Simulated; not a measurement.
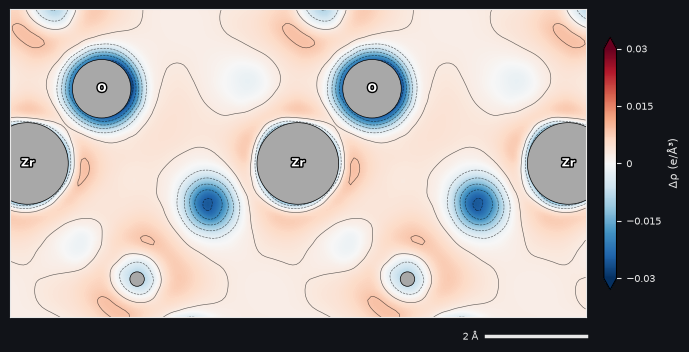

ZrO₂. Difference of the valence pseudo-densities of two functionals at the same geometry, on the (100) plane of the calculation cell: LDA less RPBE.

Both computed with an electronic-structure code (plane waves, PAW), on the same k-point mesh. Grey discs cover the atomic cores.

```
Zr O
1.0
     5.42060    0.00000    0.00000
    -1.93807    5.06841    0.00000
    -1.70992   -2.48582    4.88659
Zr O
3 6
Direct
  0.50000 0.00000 0.00000
  0.68254 0.81711 0.49966
  0.31746 0.18289 0.50034
  0.32644 0.82661 0.23045
  0.87397 0.03165 0.28554
  0.46460 0.62533 0.71211
  0.12603 0.96835 0.71446
  0.53540 0.37467 0.28789
  0.67356 0.17339 0.76955
```

What does the difference map show?

Answer. Against RPBE, LDA gives more density around Zr (+0.006 e/Å³ on average at 1.2 Å from the nucleus) and less density around O (−0.014 e/Å³ on average at 0.7 Å from the nucleus).

Wall time of the runs with 9 atoms in the input: RPBE band structure, 7.9 s; LDA band structure, 9.6 s. They ran on 4 threads of Intel Xeon Platinum 8488C (Sapphire Rapids). This isn't a like-for-like benchmark. The hosts were shared with other jobs. The program was a development build.
